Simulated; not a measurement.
Start from this file.

```yaml
crystal:
  lattice:
    - [3.21204, 0.00000, 0.00000]
    - [0.00000, 3.21204, 0.00000]
    - [0.00000, 0.00000, 3.21204]
  atoms:
    - { symbol: W, position: [0.00000, 0.00000, 0.00000] }
    - { symbol: W, position: [0.50000, 0.50000, 0.50000] }
```

**What does this file describe?**

The element is tungsten. The atoms follow space group Im-3m (No. 229); the Bravais lattice is body-centred cubic. In terms of structure types, this is body-centred cubic (W type). The cell holds two atoms. W is surrounded by eight W in a cubic arrangement at 2.78 Å. Some metal-metal contacts may not be counted. The bonds build a three-dimensional framework.

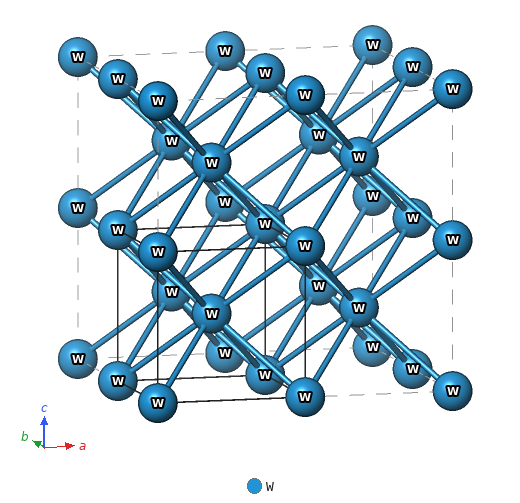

Figure: ball-and-stick view slightly off an axis. The solid frame is a single conventional unit cell within a 2×2×2 block.

It goes back to a structure listed in the Materials Project. The cell was then strained or its atoms displaced on purpose. It was run through an electronic-structure code as a DFT input.

At this level of theory the cell isn't at rest (stretched, at -12 GPa), so its distances can differ from those at equilibrium, the more so the softer the solid.

Cost: the run behind this took 16 s on one thread (processor not recorded). The program was a development build.
